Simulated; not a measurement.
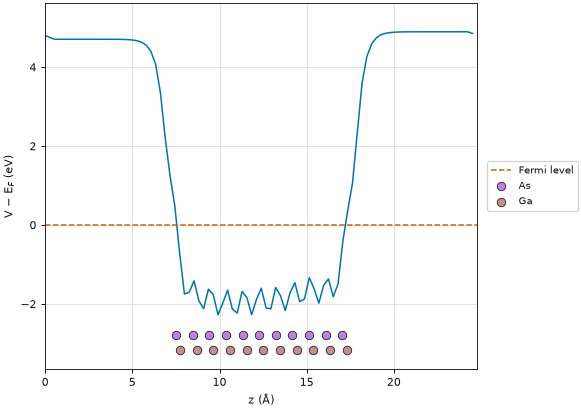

What does the plot show?

Plane-averaged electrostatic potential energy of an electron across the slab; circles at the bottom mark the heights of the atoms. System: a (111) slab cut from GaAs (P6_3mc), unrelaxed, ended by GaAs planes, 22 atoms in the cell. Level of theory: DFT PBEsol, scalar-relativistic, plane waves, PAW, no spin polarisation, 6×5×1 k mesh, 420 eV cutoff, Gaussian smearing of 0.05 eV.

The work function is 4.89 eV at the right face and 4.71 eV at the left. The vacuum levels differ by 0.19 eV, so the slab carries a dipole along its normal. The outermost atoms are 9.8 Å apart, which leaves 15.0 Å of vacuum in a cell 24.8 Å high.

The atoms aren't at rest in this cell (largest force 1.7 eV/Å), so the relaxed material can differ.

Run time: the PBEsol single point behind this (22 atoms in its input) took 4.3 min on 2 threads of Intel Xeon at 2.7 GHz, with a peak memory of 3.7 GiB. The host was shared with other jobs. The program was a development build.
